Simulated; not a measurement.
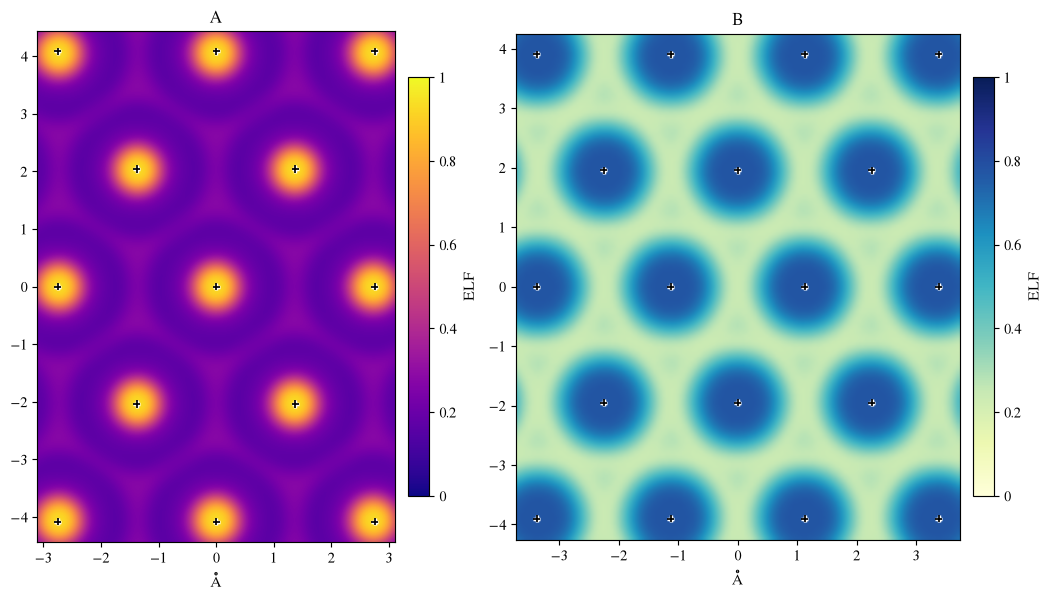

The ELF of 2 systems, each on a plane through atoms (crosses mark nuclei in the plane).

These are results of an electronic-structure code, DFT PBEsol, scalar-relativistic, plane waves, PAW, not measurements.

System 1: Rh, the (001) plane of the conventional cell. Space group R-3m; computed pressure about 106 GPa in this cell; computed without spin polarisation.

```cif
data_structure
_symmetry_space_group_name_H-M 'P 1'
_symmetry_Int_Tables_number 1
_cell_length_a 2.2532
_cell_length_b 2.2532
_cell_length_c 9.3828
_cell_angle_alpha 90.000
_cell_angle_beta 90.000
_cell_angle_gamma 120.000
_cell_volume 41.25
loop_
_atom_site_label
_atom_site_type_symbol
_atom_site_fract_x
_atom_site_fract_y
_atom_site_fract_z
_atom_site_occupancy
Rh1 Rh 0.00000 0.00000 0.00000 1
Rh2 Rh 0.66667 0.33333 0.33333 1
Rh3 Rh 0.33333 0.66667 0.66667 1
```

System 2: Cu, the (11̄0) plane of the conventional cell. Space group I4/mmm; a cell that goes back to a database of computed crystals (as listed there, or changed since), not necessarily the ambient phase; computed without spin polarisation.

```
CELL_PARAMETERS angstrom
2.88559 0.00000 0.00000
0.00000 2.88559 0.00000
0.00000 0.00000 2.75216
ATOMIC_POSITIONS crystal
Cu 0.00000 0.00000 0.00000
Cu 0.50000 0.50000 0.50000
```

Which map belongs to which system?

Answer. Panel A is system 2, Cu: the plane holds Cu. Cu–Cu (2.46 Å): the ELF is about 0.20 at the midpoint: no localised pair shows between them. Panel B is system 1, Rh: the plane holds Rh. Rh–Rh (2.25 Å): the ELF is about 0.25 at the midpoint; no localised pair shows between them.

Run times: of two timed runs behind this (PBEsol single point), the shorter took 16 s of wall time and the longer 25 s, on one thread of Intel Xeon Platinum 8375C (Ice Lake) or Intel Xeon at 2.5 GHz (Skylake/Cascade Lake). Launch command: `dft run input.yaml --threads 1 --pin off --max-ram 2560MiB --backend cpu --events-out ev --progress --plain --runs-dir out`. The hosts were shared, and the program was a development build.
